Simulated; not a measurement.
System TlF (space group Fm-3m, No. 225); source of the atomic positions: the end point of a relaxation with DFT, r2SCAN+rVV10, plane waves, PAW.

```
Tl F
1.0
     5.51266    0.00000    0.00000
     0.00000    5.51266    0.00000
     0.00000    0.00000    5.51266
Tl F
4 4
Direct
  0.00000 0.00000 0.00000
  0.00000 0.50000 0.50000
  0.50000 0.00000 0.50000
  0.50000 0.50000 0.00000
  0.50000 0.00000 0.00000
  0.50000 0.50000 0.50000
  0.00000 0.00000 0.50000
  0.00000 0.50000 0.00000
```

Bonds are taken as F–Tl below 3.1 Å; no other contact counts. Simplification: prune 0- and 1-connected atoms, fold 2-connected ones into links.

What net does this leave?

The result is a uninodal 6-connected, three-periodic net: Tl and F are 6-connected nodes. It is the pcu net, known from NaCl, ReO3 and the B-X framework of perovskite. It is a single net, without interpenetration.

```tsv
node	links	point symbol	coordination sequence
Tl and F	6	4^12.6^3	6 18 38 66
```

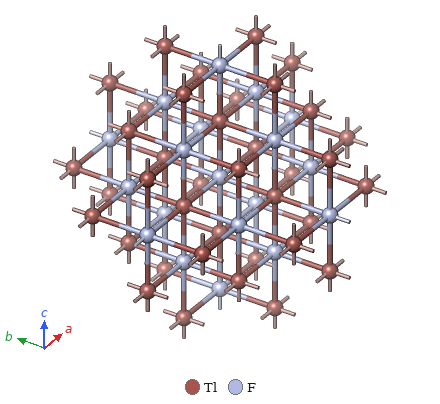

Nodes are coloured by element. Short stubs are edges that leave the cut-out.

The r2SCAN+rVV10 relaxation behind this (2 atoms in its input) needed 34 s of wall time on 2 threads of Arm Neoverse V1. Command: `dft run input.yaml --threads 2 --pin off --max-ram 2211MiB --backend cpu --events-out ev --progress --plain --runs-dir out`. The host was shared, and the program was a development build.
